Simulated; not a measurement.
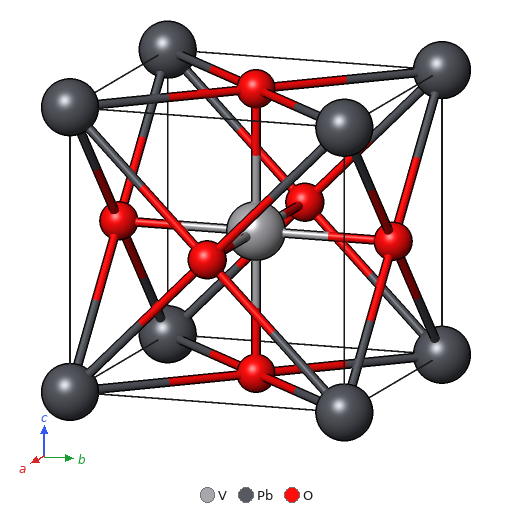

System: VPbO₃, space group Pm-3m (No. 221). The picture shows the cell.

Structure:
```yaml
crystal:
  lattice:
    - [3.93257, 0.00000, 0.00000]
    - [0.00000, 3.93257, 0.00000]
    - [0.00000, 0.00000, 3.93257]
  atoms:
    - { symbol: V, position: [0.50000, 0.50000, 0.50000] }
    - { symbol: Pb, position: [0.00000, 0.00000, 0.00000] }
    - { symbol: O, position: [0.00000, 0.50000, 0.50000] }
    - { symbol: O, position: [0.50000, 0.50000, 0.00000] }
    - { symbol: O, position: [0.50000, 0.00000, 0.50000] }
```

Input of one of the runs behind the figure:
```
crystal:
  lattice:
    - [3.932572, 0.0, 0.0]
    - [0.0, 3.932572, 0.0]
    - [0.0, 0.0, 3.932572]
  atoms:
    - { symbol: V, position: [0.5, 0.5, 0.5], spin: 2.0 }
    - { symbol: Pb, position: [0.0, 0.0, 0.0] }
    - { symbol: O, position: [0.0, 0.5, 0.5] }
    - { symbol: O, position: [0.5, 0.5, 0.0] }
    - { symbol: O, position: [0.5, 0.0, 0.5] }
basis:
  ecutwfc: 500
kpoints:
  mp_grid: { grid: [10, 10, 10] }
hamiltonian:
  xc: r2scan
scf:
  occupations: { method: gaussian, width: 0.1 }
  lower_state_search: "off"
output:
  forces: true
  stress: true
  eigenvalues: true
  populations: true
magnetization:
  spin_polarized: true
```

Run as:
```bash
dft run input.yaml --threads 1 --pin off --max-ram 2560MiB --backend cpu --events-out ev --progress --plain --runs-dir out
```

Computed with an electronic-structure code: several magnetic starts of one crystal ranked at fixed atoms, signs over the magnetic atoms (u up, d down), a propagation vector with a half doubling the cell with reversed moments; plane-wave DFT of a periodic cell. Level: r2SCAN.

```
                setting        value
            cell charge          0 e
exact exchange fraction            0
             potentials  PAW default
            wave cutoff       500 eV
                 k mesh     10x10x10
        occupation rule     Gaussian
       occupation width       0.1 eV
```

The k mesh is that of the cell as given; doubled cells use half as many points along the doubled vectors; key: 1 = non-magnetic; 2 = ferromagnetic; 3 = antiferromagnetic doubled q=(0 0 1/2).

Predict the energy above the lowest of each magnetic start.

Among these starts the lowest is no. 2; the next, no. 3, is 6.2 meV/atom higher.

| magnetic start | energy above the lowest (meV/atom) | largest site moment (μB) | final order |
| --- | --- | --- | --- |
| no. 1 | 28.0 | 0.000 | non-magnetic |
| no. 2 | 0.0 | 0.896 | ferromagnetic |
| no. 3 | 6.2 | 0.795 | antiferromagnetic |

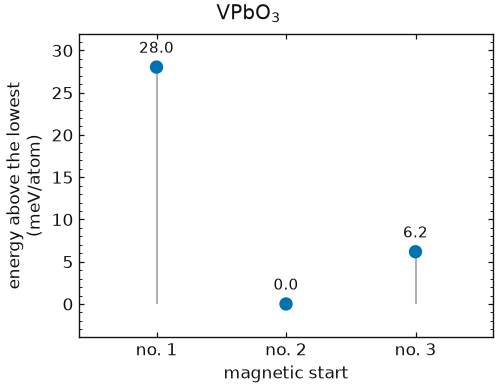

Limits of the calculation: not tested for a lower state; the state may not be the lowest.

Cost: 3 timed runs behind this (r2SCAN single point; inputs of 5 to 10 atoms) took 11 s to 1.8 min of wall time each, on one thread of AMD EPYC 7B13 (Zen 3). The hosts were shared, and the program was a development build.
